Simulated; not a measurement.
## Single-point calculation, with input and output: ZrO2

ZrO2 (Fm-3m, 9 atoms in the cell), computed with DFT r2SCAN, scalar-relativistic, plane waves, PAW, no spin polarisation.

The structure derives from a Materials Project entry. It belongs to a series of runs on one base structure; here: band edges sought over the zone.

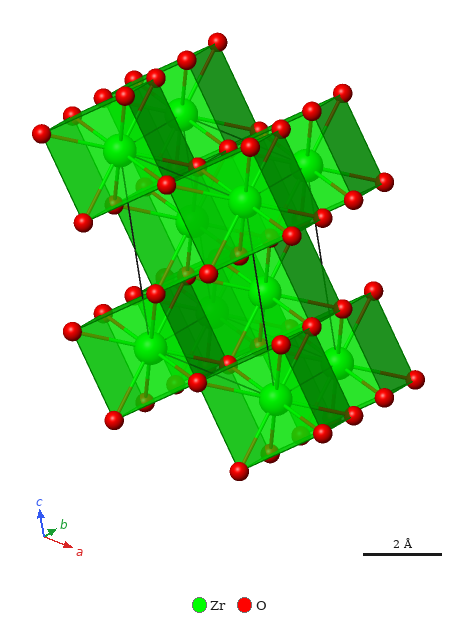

**Figure 1.** The structure as given in the input (polyhedral view of the cell of the calculation, seen slightly off an axis; polyhedra are completed across the faces of the cell).

The input
```yaml
crystal:
  lattice:
    - [0.0, 2.5445789556, -2.5445789556]
    - [-5.0891579112, 0.0, 0.0]
    - [2.5445789556, 2.5445789556, 5.0891579112]
  atoms:
    - { symbol: Zr, position: [0.3333333333, 0.3333333333, 0.6666666667] }
    - { symbol: Zr, position: [0.0, 0.0, 0.0] }
    - { symbol: Zr, position: [0.6666666667, 0.6666666667, 0.3333333333] }
    - { symbol: O, position: [0.1666666667, 0.9166666667, 0.3333333333] }
    - { symbol: O, position: [0.8333333333, 0.5833333333, 0.6666666667] }
    - { symbol: O, position: [0.5, 0.25, 0.0] }
    - { symbol: O, position: [0.5, 0.75, 0.0] }
    - { symbol: O, position: [0.1666666667, 0.4166666667, 0.3333333333] }
    - { symbol: O, position: [0.8333333333, 0.0833333333, 0.6666666667] }
basis:
  ecutwfc: 500
kpoints:
  mp_grid: { grid: [8, 8, 8] }
  band_path: { path: [VBM, CBM], npoints: 2 }
hamiltonian:
  xc: r2scan
scf:
  occupations: { method: gaussian, width: 0.02 }
output:
  forces: true
  stress: true
  eigenvalues: true
checkpoint:
  read: start.run
  write: ck
  compress: false
  write_wavefunctions: false
  write_every: 100000
```

Hardware: 2 threads of Intel Xeon @ 2.90GHz (Ice Lake), 192 GiB of memory available, shared host.

Command:
```bash
dft run input.yaml --threads 2 --pin off --max-ram 5120MiB --backend cpu --events-out ev --progress --plain --runs-dir out
```

What the program printed
```
Engine: dft, x86_64-unknown-linux-gnu
Pseudopotentials: kind: paw
Pseudopotential: Zr, paw, valence charge 12, recommended cutoff 500 eV (meta_gga), Zr.paw
Pseudopotential: O, paw, valence charge 6, recommended cutoff 500 eV (meta_gga), O.paw
Functional definition: r2SCAN
  parameter k0 = 0.174
  parameter k1 = 0.065
  parameter a1 = 4.9479
  exchange = r2scan_x(k0 = k0, k1 = k1, a1 = a1)
  correlation = r2scan_c
Crystal: 9 atoms, lattice volume = 98.855 Å³
Basis set: ecut = 500 eV, 2501 PW (Γ), exchange–correlation on 108×160×192 points (64 copies of the dense FFT grid, shifted against one another)
Bands: 45, of which v1, the nominal top of the filled ones, is band 36 counted from 1 (35 counted from 0)
Symmetry: 24 space group operations
Space group: Fm-3m (ITA 225), of the structure as read, at distance tolerance 4.6e-5 Å
k-points: 95 of 512
Non-local potential: Zr, projectors of the file, l = 0: 3, l = 1: 2, l = 2: 2, l = 3: 2
Non-local potential: O, projectors of the file, l = 0: 2, l = 1: 2, l = 2: 1
PAW form: soft (Blöchl's): semilocal exchange-correlation on the pseudo side does not see the compensation charge
PAW frozen core: Zr, regenerated for the run's functional (the file was generated under x = pbe(κ = 0.804, μ = 0.2195149727645171), c = pbe(β = 0.06672455060314922))
PAW frozen core: O, regenerated for the run's functional (the file was generated under x = pbe(κ = 0.804, μ = 0.2195149727645171), c = pbe(β = 0.06672455060314922))
PAW one-centre angular grid: Zr, 590 points (default); XC on 160 Gauss nodes
PAW one-centre angular grid: O, 302 points (default); XC on 160 Gauss nodes
Initial density: read from a saved state, or passed on in memory by an earlier SCF of this step, an earlier step, the calling program or the single point that the run made first
Initial wavefunctions: pseudopotential atomic-orbital guess
Functional: x = r2scan, c = r2scan; τ floored in thin density (d = 2e-4 eV/Å³)
iter 1 solved again at ethr=1.22e-8 eV; its pass at ethr=3.10e-3 eV (dr2=8.76e-6 eV) is discarded
SCF iter   1: F=—  HF=-16014.178173 eV  |F-HF|=—  |Δ(HF+E_count)|=         —  Δρ=5.20e-7  dr2=1.39e-10  dr2_τ=7.09e-11  ethr=1.22e-8  ⟨swp⟩=4.1  Hψ=29772  notcnv=0
eigensolver tolerance schedule: the retry pair's looser diagonalisation over-reported the residual by 63051.77 of it (diagonalisation noise at 0.33 of the residual, at the tolerance the schedule requests for it); recorded, not acted on — ethr = c·dr2/N_el stays at c = 1.0e-1
preconditioner: auto → Resta (q_TF=auto, 2.588 Å⁻¹)  ε∞=4.0  [insulator: Δε(μ)=3.887 eV  Ē_g=17.546 eV  σ=0.020 eV  W_gap=1.00  n_scr=34 (ndim 8)  ℏωp=30.3 eV  f_vac=0.024  D(μ)=0.00/eV (n_scr^D=0)  ε∞_Penn≈4.0]
SCF iter   2: F=-16014.178173 eV  HF=-16014.178173 eV  |F-HF|=1.82e-12  |Δ(HF+E_count)|=   2.97e-7  Δρ=2.00e-7  dr2=5.27e-11  dr2_τ=1.65e-11  ethr=1.00e-12  ⟨swp⟩=7.1  Hψ=16075  notcnv=0
SCF 1 converged in 2 iterations: F = -16014.178173 eV  dr2 = 5.27e-11
  greatest PAW one-centre occupation: 0.990 electrons in one spin orbital (limit 2), on the Zr atom at site 2 (counted from 0), in its partial waves of l = 1
NSCF: frozen V_eff on 46 k-points
NSCF: frozen V_eff on 46 k-points
NSCF: frozen V_eff on 46 k-points
NSCF: frozen V_eff on 28 k-points
NSCF: frozen V_eff on 14 k-points
NSCF: frozen V_eff on 23 k-points
NSCF: frozen V_eff on 17 k-points
NSCF: frozen V_eff on 16 k-points
NSCF: frozen V_eff on 15 k-points
NSCF: frozen V_eff on 4 k-points
NSCF: frozen V_eff on 3 k-points
NSCF: frozen V_eff on 10 k-points
NSCF: frozen V_eff on 4 k-points
NSCF: frozen V_eff on 3 k-points
NSCF: frozen V_eff on 10 k-points
NSCF: frozen V_eff on 4 k-points
NSCF: frozen V_eff on 3 k-points
NSCF: frozen V_eff on 3 k-points
SCF converged after 2 iterations
Free energy (F): -16014.178173 eV
Harris-Foulkes:  -16014.178173 eV  (|F-HF|=1.82e-12)
Internal energy: -16014.178173 eV  (E = F + TS)
E sigma→0 (E₀):  -16014.178173 eV
Fermi energy:    13.789489 eV
--- Per-component energies (eV) ---
  E_band       = -240.975561
  E_kinetic    = 2068.295999
  E_local      = -3418.004957  (includes V_loc(G=0)·N_el)
  E_nonlocal   = 507.831589
  E_hartree    = 1130.496263
  E_xc         = -917.227797
  E_vxc        = -1279.359315  (∫ρ·V_xc dr)
  E_paw        = -9868.480050  (= ΣΔE_a)
  E_vpaw       = -458.128022  (= ΣTr[D̂ρ^β])
  E_aug_tail   = 0.005782  (compensation charges beyond the density's cutoff)
  E_vtau       = 77.390556  (kinetic-family band-sum trace: ∫τ·v_τ [+ j·A + Jᵃ·Aᵃ] dr)
  E_ewald      = -5516.409132
  E_core_change = -0.685870  (= ΣΔE_core)
  E_smearing   = -0.000000  (= −TS)
  E_closure    = 0.000000  (closes the sum)
  Σ components = -16014.178173   (vs F -16014.178173, Δ=0.00e0)
--- Forces (eV/Å), atoms counted from 1 ---
  atom   1  Zr     0.00000000     0.00000000     0.00000000
  atom   2  Zr     0.00000000     0.00000000     0.00000000
  atom   3  Zr    -0.00000000     0.00000000     0.00000000
  atom   4  O     -0.00000068    -0.00000000     0.00000000
  atom   5  O     -0.00000068     0.00000000     0.00000000
  atom   6  O     -0.00000068    -0.00000000     0.00000000
  atom   7  O      0.00000068     0.00000000    -0.00000000
  atom   8  O      0.00000068     0.00000000    -0.00000000
  atom   9  O      0.00000068     0.00000000    -0.00000000
  max |Σ_I F_I| component: 1.27e-17 eV/Å
--- Stress (GPa, compression-positive) ---
        0.025993       0.000000       0.000000
        0.000000       0.025918       0.000066
        0.000000       0.000066       0.025918
  P = ⅓ Tr σ = 0.0259 GPa (0.259 kbar)
--- Band table (eV; the first three rows and the last of 95) ---
  k-point 0: bands = ["-37.7348", "-37.6735", "-37.6735", "-15.3521", "-15.3521", "-15.2844", "-15.2844", "-14.9437", "-14.9437", "-14.8239", "-14.8239", "-14.8239", "-7.3519", "-5.7993", "-5.7993", "-5.4733", "-5.4733", "-4.8219", "6.5279", "6.5279", "6.5279", "6.8030", "6.8030", "8.1117", "8.1117", "8.8200", "8.8200", "9.1594", "9.1594", "10.7402", "10.7402", "11.1956", "11.1956", "11.2969", "11.2969", "11.2969", "15.7329", "15.7329", "16.2792", "16.2792", "17.0999", "17.0999", "18.8270", "18.8270", "19.0079"]
  k-point 1: bands = ["-37.7326", "-37.6784", "-37.6708", "-15.4588", "-15.3419", "-15.2363", "-15.1953", "-14.9661", "-14.9195", "-14.8598", "-14.8302", "-14.8258", "-7.2818", "-5.8402", "-5.8377", "-5.5310", "-5.3841", "-4.8709", "6.4810", "6.5683", "6.5783", "6.6615", "6.9992", "8.1782", "8.2899", "8.6643", "8.7171", "8.9845", "9.6165", "10.4548", "10.6225", "11.1212", "11.1319", "11.1612", "11.3085", "11.5054", "15.7957", "15.8493", "16.1763", "16.3522", "17.0831", "17.1024", "18.5621", "19.0270", "19.0914"]
  k-point 2: bands = ["-37.7263", "-37.6857", "-37.6697", "-15.5447", "-15.3505", "-15.1234", "-15.1001", "-14.9843", "-14.9558", "-14.8955", "-14.8502", "-14.8315", "-7.0867", "-5.9741", "-5.9215", "-5.5338", "-5.2914", "-5.0018", "6.1648", "6.6777", "6.7281", "7.0424", "7.0565", "8.1702", "8.3686", "8.6598", "8.6719", "9.2234", "9.8167", "9.9909", "10.4715", "10.7117", "10.8157", "11.2377", "11.3370", "11.7163", "15.9427", "16.1319", "16.1351", "16.3133", "17.0321", "17.1018", "18.3525", "19.1177", "19.3139"]
  k-point 94: bands = ["-37.6816", "-37.6816", "-37.6694", "-15.5042", "-15.5042", "-15.3242", "-15.3242", "-15.0081", "-15.0081", "-15.0039", "-14.9130", "-14.9130", "-6.1987", "-6.1987", "-5.5931", "-5.5931", "-5.2444", "-5.2444", "7.0524", "7.1359", "7.3443", "7.3443", "7.8156", "7.8156", "8.6496", "8.6496", "9.4247", "9.4247", "9.8742", "9.8742", "10.0252", "10.0252", "10.4682", "10.6029", "10.6029", "11.6334", "16.3798", "16.3798", "16.5680", "16.5680", "16.7608", "16.9495", "18.4801", "18.4801", "18.6819"]
```

Results in brief

| quantity | value |
| --- | --- |
| outcome | converged |
| space group (tolerance 0.01 Å) | Fm-3m (225) |
| electrons treated | 72 |
| free energy | −16014.1782 eV |
| Fermi energy | 13.789 eV |
| gap on the k-point mesh | 3.89 eV |
| gap on the band path | 3.89 eV |
| pressure | 0.03 GPa |
| largest force (length of the vector) | under 0.001 eV/Å |
| wall time | 39 s (CPU time 76 s) |
| peak memory | 0.86 GiB |
